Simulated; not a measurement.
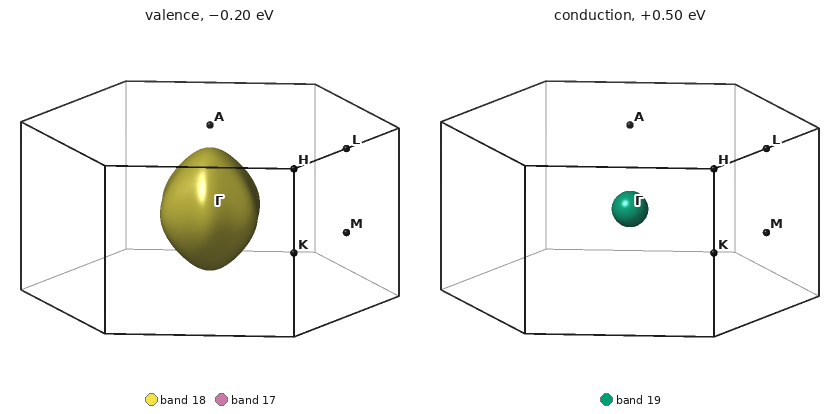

InGaN2 (space group P3m1, No. 156): constant-energy surfaces at both band edges (energies from each edge).

The calculation used DFT PBE, scalar-relativistic, plane waves, PAW; levels and slopes on a dense k mesh at the converged density. No spin polarisation. The levels come from a k mesh of 24×24×14 points. Cell and positions as given, without relaxation. The cell comes from a database of computed structures, not from a measurement.

Masses come from a second pass at points close to the extrema; at the energies drawn a band may no longer be parabolic.

> What kind of gap has this crystal, and what size does the calculation give?

The gap is direct, 0.23 eV at this level of theory, which underestimates gaps and can reorder valleys that lie close.

> Give the valleys and their effective masses.

Valence band (extrema up to 0.20 eV from the edge): one maximum at Γ, two bands meeting there, with masses of 0.037 and 2.24 mₑ along x, 0.037 and 2.24 mₑ along y and 2.42 mₑ along z. Band 18 forms the valence edge; band 17 meets it there.
Conduction band (extrema up to 0.50 eV from the edge): one minimum at Γ, principal masses 0.039, 0.039 and 0.057 mₑ. Band 19 forms the conduction edge.

Where one band's surface lies inside another's, the outer one hides all or part of it.

Spin-orbit coupling, left out here, can change the gap, its kind, the place of the band edges and the masses, since the compound holds In.

Cost: 96 s on 1 thread of Arm Neoverse V2, with other jobs on the host, peak memory 0.72 GiB.
